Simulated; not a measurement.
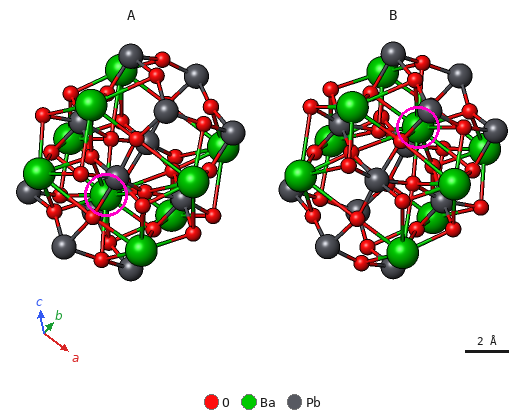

The two relaxed end points of a path for a defect cell of composition Ba$_{3}$Pb$_{4}$O$_{12}$ with a Ba vacancy (19 atoms in the cell). The picture is a ball-and-stick view of the atoms within 5.7 Å of the middle of the path, seen slightly off an axis. The moving atom is ringed, with any periodic copies. Bonds to atoms that aren't drawn are left out.

Computed with an electronic-structure code, DFT, PAW plane waves, PBE.

Input file:
```yaml
crystal:
  lattice:
    - [0.041276, 4.286757, 4.31198]
    - [0.041276, -4.286757, 4.31198]
    - [8.56577, 0.0, -8.62396]
  atoms:
    - { symbol: O, position: [0.72991939, 0.28563907, 0.00566201] }
    - { symbol: O, position: [0.27721672, 0.7294697, -0.00010354] }
    - { symbol: Ba, position: [0.25027678, 0.25321851, 0.00115268] }
    - { symbol: Ba, position: [0.74427854, 0.7455353, 0.49817679] }
    - { symbol: Pb, position: [0.50211725, 0.0003586, 0.24891625] }
    - { symbol: Pb, position: [-0.00194451, 0.49903872, 0.24905985] }
    - { symbol: O, position: [0.19422811, 0.18791995, 0.22376383] }
    - { symbol: O, position: [0.8136069, 0.81300092, 0.28167528] }
    - { symbol: O, position: [0.28394775, 0.71496452, 0.25162043] }
    - { symbol: O, position: [0.72254475, 0.28557694, 0.25229296] }
    - { symbol: O, position: [0.72139293, 0.28523403, 0.49988453] }
    - { symbol: O, position: [0.27021883, 0.72253266, 0.49823552] }
    - { symbol: Ba, position: [0.25003947, 0.25230995, 0.50193889] }
    - { symbol: Pb, position: [0.49862363, -0.00187384, 0.75342813] }
    - { symbol: Pb, position: [-0.00181994, 0.49968283, 0.74791297] }
    - { symbol: O, position: [0.1963444, 0.19802996, 0.72860595] }
    - { symbol: O, position: [0.81472917, 0.80636694, 0.7799051] }
    - { symbol: O, position: [0.28729542, 0.72017793, 0.75284133] }
    - { symbol: O, position: [0.71638402, 0.28683123, 0.7528731] }
kpoints:
  mp_grid: { grid: [3, 3, 2] }
magnetization:
  spin_polarized: false
scf:
  occupations: { method: fermi_dirac, width: 0.1 }
hamiltonian:
  pseudopotentials: { kind: paw }
  xc: pbe
basis:
  ecutwfc: 420
neb:
  images: 3
  relax_end_points: true
  climbing: true
  f_tol: 0.05
  max_iterations: 40
  order_check: false
  final_atoms:
    - { symbol: O, position: [0.72991939, 0.28563907, 0.00566201] }
    - { symbol: O, position: [0.27721672, 0.7294697, -0.00010354] }
    - { symbol: Ba, position: [0.25027678, 0.25321851, 0.00115268] }
    - { symbol: Ba, position: [0.74427854, 0.7455353, 0.49817679] }
    - { symbol: Pb, position: [0.50211725, 0.0003586, 0.24891625] }
    - { symbol: Pb, position: [-0.00194451, 0.49903872, 0.24905985] }
    - { symbol: O, position: [0.19422811, 0.18791995, 0.22376383] }
    - { symbol: O, position: [0.8136069, 0.81300092, 0.28167528] }
    - { symbol: O, position: [0.28394775, 0.71496452, 0.25162043] }
    - { symbol: O, position: [0.72254475, 0.28557694, 0.25229296] }
    - { symbol: O, position: [0.72139293, 0.28523403, 0.49988453] }
    - { symbol: O, position: [0.27021883, 0.72253266, 0.49823552] }
    - { symbol: Ba, position: [0.74933594, 0.74564252, 0.99799231] }
    - { symbol: Pb, position: [0.49862363, -0.00187384, 0.75342813] }
    - { symbol: Pb, position: [-0.00181994, 0.49968283, 0.74791297] }
    - { symbol: O, position: [0.1963444, 0.19802996, 0.72860595] }
    - { symbol: O, position: [0.81472917, 0.80636694, 0.7799051] }
    - { symbol: O, position: [0.28729542, 0.72017793, 0.75284133] }
    - { symbol: O, position: [0.71638402, 0.28683123, 0.7528731] }
```

Launched with:
```bash
dft run input.yaml --threads 4 --pin off --max-ram 8192MiB --backend cpu --events-out ev --progress --plain --runs-dir out
```

> Predict the minimum-energy path and its barrier.

The two ends have the same energy, and the highest point, image 2, lies 3.93 eV above the start. It is a vacancy jump: a nearby atom moves into the empty site and leaves its own site empty. A Ba atom travels furthest, 4.30 Å from end to end, along [1 1 1], on a straight line. At the highest image its nearest neighbour (O) is 2.40 Å away, against 2.68 Å at the start, and the surrounding atoms stand up to 0.45 Å off the mean of their end positions. The band converged in 9 iterations. The largest component of the band force went from 4 to 0.007 eV/Å. The climbing image converged on the top of the path. Its curvatures weren't checked.

Energies of the converged images:

```json
{"image": "0", "path (Å)": "0.00", "E (eV)": "0.000"}
{"image": "1", "path (Å)": "1.26", "E (eV)": "1.192"}
{"image": "2", "path (Å)": "2.51", "E (eV)": "3.932"}
{"image": "3", "path (Å)": "3.77", "E (eV)": "1.187"}
{"image": "4", "path (Å)": "5.03", "E (eV)": "0.000"}
```

The geometry at the top of the path:

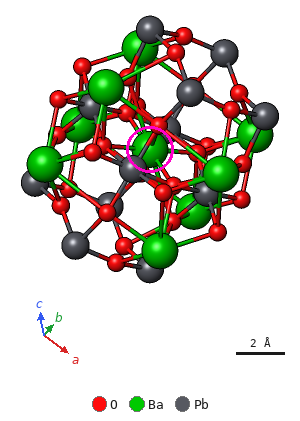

Limits of the set-up: the periodic images lie only 6.1 Å apart, so the values are limited by the cell's size.

Cost: 3.3 min on 4 threads of Intel(R) Xeon(R) 6975P-C (Granite Rapids) (shared host), peak memory 2 GiB.
